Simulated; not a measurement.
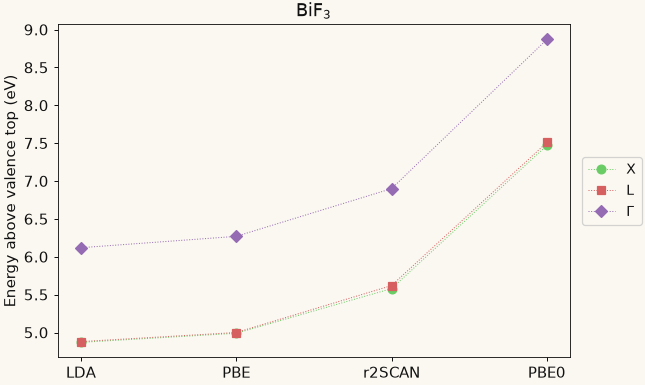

Lowest conduction level at each named k point, counted from the valence-band top at W, by several methods on one cell of BiF3, space group Fm-3m, 4 atoms in the primitive cell, relaxed with r2SCAN+rVV10; cubic a = 5.686 Å. All runs are without spin-orbit coupling and carry no moments. The cell is at 8 GPa in PBE. The smallest gap lies off these points.

| method | program | X (eV) | L (eV) | Γ (eV) |
| --- | --- | --- | --- | --- |
| LDA | unnamed code | 4.87 | 4.88 | 6.12 |
| PBE | unnamed code | 4.99 | 5.00 | 6.27 |
| r2SCAN | unnamed code | 5.58 | 5.62 | 6.90 |
| PBE0 | unnamed code | 7.47 | 7.51 | 8.87 |

**What does HSE06 give? It was run as: HSE06, built-in PAW set, 6×6×6 k mesh, 420 eV cutoff, fixed occupations.**

HSE06 screens off the long-range part of PBE0's exact exchange, so it lies between PBE and PBE0, here 0.77 eV under PBE0 at X. HSE06 gives 6.70 eV at X, 6.75 eV at L and 8.09 eV at Γ, which is +1.71 eV from PBE at X.

**Does HSE06 shift these levels rigidly from PBE?**

The shifts are +1.71 eV at X, +1.75 eV at L and +1.82 eV at Γ, and at points that aren't plotted +1.77 eV (K) and +1.82 eV (W): over the named points that both runs hold, a spread of 0.11 eV on a mean of 1.77 eV, so one shift describes them well.

**How do the methods rank at X?**

From low to high: LDA 4.87, PBE 4.99, r2SCAN 5.58, HSE06 6.70, PBE0 7.47 eV.

Settings. LDA: built-in PAW set, 8×8×8 k mesh, 420 eV cutoff, fixed occupations. PBE: built-in PAW set, 8×8×8 k mesh, 420 eV cutoff, Fermi-Dirac smearing of 0.02 eV. r2SCAN: built-in PAW set, 8×8×8 k mesh, 500 eV cutoff, fixed occupations. PBE0: built-in PAW set, 6×6×6 k mesh, 420 eV cutoff, fixed occupations.

These are five of the 11 methods that were run on this cell. Spin-orbit coupling is left out, which matters for Bi. LDA, r2SCAN, HSE06 and PBE0: the PAW data sets were made with another functional. Over all k points computed the smallest gap is 4.09 eV in LDA, 4.25 eV in PBE, 4.89 eV in r2SCAN, 5.99 eV in HSE06 and 6.73 eV in PBE0, from the valence top at W to the conduction bottom at a point off the named ones.

Wall time of the runs with 4 atoms in the input: LDA single point, 1.6 s; PBE band structure, 1.9 s; r2SCAN single point, 3.5 s; PBE0 single point, 89 s; HSE06 single point, 97 s. They ran on 2 threads (processor not recorded). Launch command: `dft run input.yaml --threads 2 --pin off --max-ram 2211MiB --backend cpu --events-out ev --progress --plain --runs-dir out`. The times give a sense of scale, and aren't a controlled comparison. The program was a development build.
